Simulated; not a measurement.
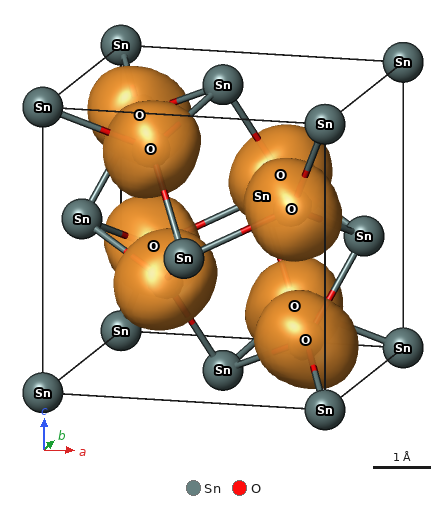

Figure 1: SnO₂. Isosurface of the ELF at 0.65 (orange), seen slightly off an axis. Core shells and regions of very low density are left out. Sticks mark near contacts.

Space group Pa-3; a cell that goes back to a database of computed crystals (as listed there, or changed since), not necessarily the ambient phase.

All numbers below come from Kohn-Sham DFT of a periodic cell, PBE with D3(BJ), built-in PAW.

Core electrons are frozen (PAW), and the valence fields are smoothed inside the atomic spheres.

Where are the electrons localised?

Answer. The surface consists of eight regions wrapped around O (the valence shell of each), counted in one cell of 12 atoms. Regions shared between cells count once. Along the contacts the grid gives the following. Sn–O (2.10 Å): the ELF peaks at about 0.80 in the valence shell of O, 0.6 Å from its nucleus, and is about 0.25 at the midpoint: no shared electron pair shows on this line.

Time and hardware: a run of the PBE+D3(BJ) cell relaxation behind this (12 atoms in its input) took 20 s of wall time on 4 threads of Arm Neoverse N1, with a peak memory of 0.55 GiB. The host was shared, so the time is rough. The program was a development build.
